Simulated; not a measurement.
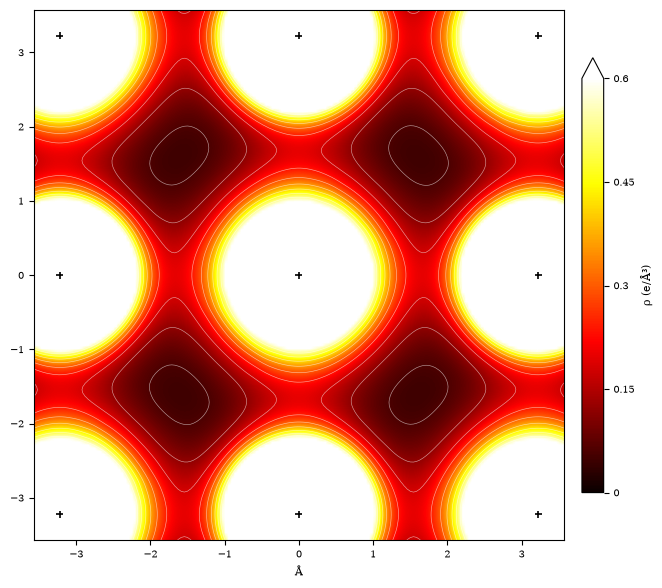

The valence pseudo-density on a plane through atoms (crosses mark nuclei in the plane).

The calculation used DFT PBEsol, scalar-relativistic, plane waves, PAW.

Candidates:
A. Ti₉O₂₀ (cell charge −4, with a compensating background) (cell with a defect), a = 7.64 Å, b = 7.64 Å, c = 7.64 Å, α = 102.54°, β = 113.04°, γ = 113.04°. The program warned that a starting moment wasn't kept; spin-polarised, but the moments vanished.
B. Te₁₅Pb₁₆S (cell with a defect), a = 11.16 Å, b = 11.16 Å, c = 11.16 Å, α = 109.47°, β = 109.47°, γ = 109.47°. 
C. TePb, a = 6.45 Å, b = 6.45 Å, c = 6.45 Å, α = 90.00°, β = 90.00°, γ = 90.00°. Space group Fm-3m; a structure from a database of computed crystals, not necessarily the ambient phase.

Question: Which candidate gave the map?

Answer: Candidate C: TePb on the (010) plane of the conventional cell, which holds Te and Pb. Te–Pb (3.22 Å): the density is about 0.2 e/Å³ at the midpoint.

Wall time of the runs: PBEsol cell relaxation (2 atoms), 1.2 s; PBEsol relaxation (2 runs, 29 to 32 atoms), 24 to 43 s each. They ran on 8 threads of Arm Neoverse V2. This isn't a like-for-like benchmark. The hosts were shared, and the program was a development build.
